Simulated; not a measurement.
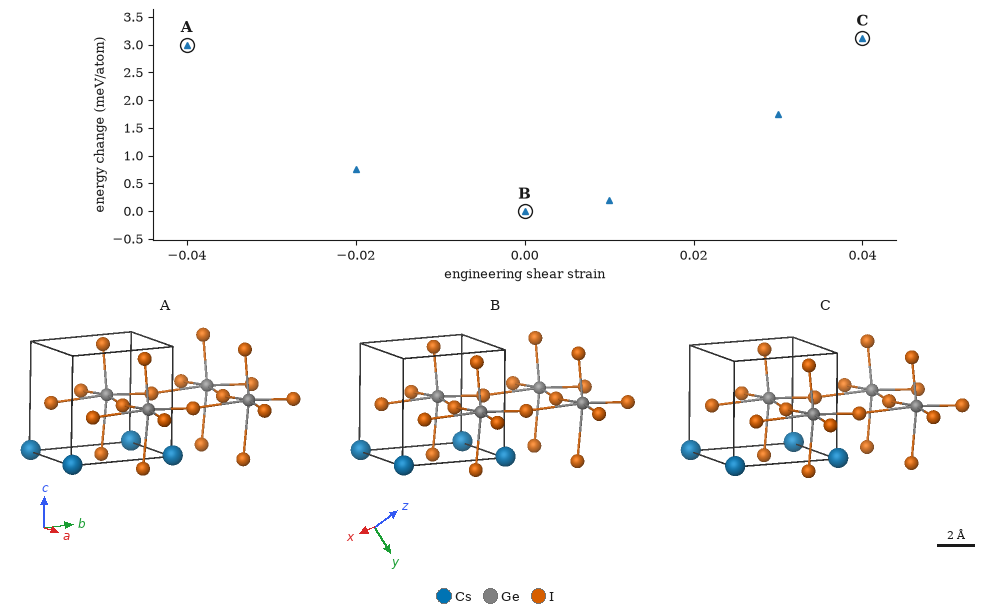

Crystalline CsGeI₃ (R3m): the cell is strained in shear in the yz plane, with the atoms kept at their fractional coordinates. x, y and z are the Cartesian axes of the input. The lettered frames are marked on the plot. The picture is a ball-and-stick view of the cell of the calculation, repeated 2 × 2 × 1 with one cell outlined, seen slightly off an axis.

Level of theory: DFT r2SCAN, scalar-relativistic, plane waves, PAW. Set-up: plane-wave cutoff 500 eV; k-point mesh 6 × 6 × 6; occupations gaussian; smearing width 0.05 eV; no spin polarisation. Energies (free energies at the smearing named) are counted from the cell as listed in its source, which wasn't relaxed.

**What does the scan show?**

Of the computed points the lowest is at the strain 0.00, 0.00 meV/atom. The curvature at zero strain, (1/V) d²E/dε², is about 14 GPa; it is C₄₄ with clamped ions. The distortion takes the space group from R3m to Cm. At the strain −0.04 the cell of the drawing goes a 5.983 → 5.926 Å, b 5.983 → 5.926 Å, c 5.983 → 6.097 Å, α 88.6° → 88.1°, β 88.6° → 88.1°, γ 88.6° → 89.7°.

The computed points:

```
engineering shear strain  energy change (meV/atom)
                  −0.040                      3.00
                  −0.020                      0.76
                   0.000                      0.00
                   0.010                      0.19
                   0.030                      1.74
                   0.040                      3.12
```

Run times: 6 of the runs behind this (r2SCAN single point; inputs of 5 atoms) took 91 s to 2.4 min of wall time each (median 2.4 min), on one thread of Arm Neoverse V1. Launch command: `dft run input.yaml --threads 1 --pin off --max-ram 2560MiB --backend cpu --events-out ev --progress --plain --runs-dir out`. The hosts were shared, so the times are rough. The program was a development build.
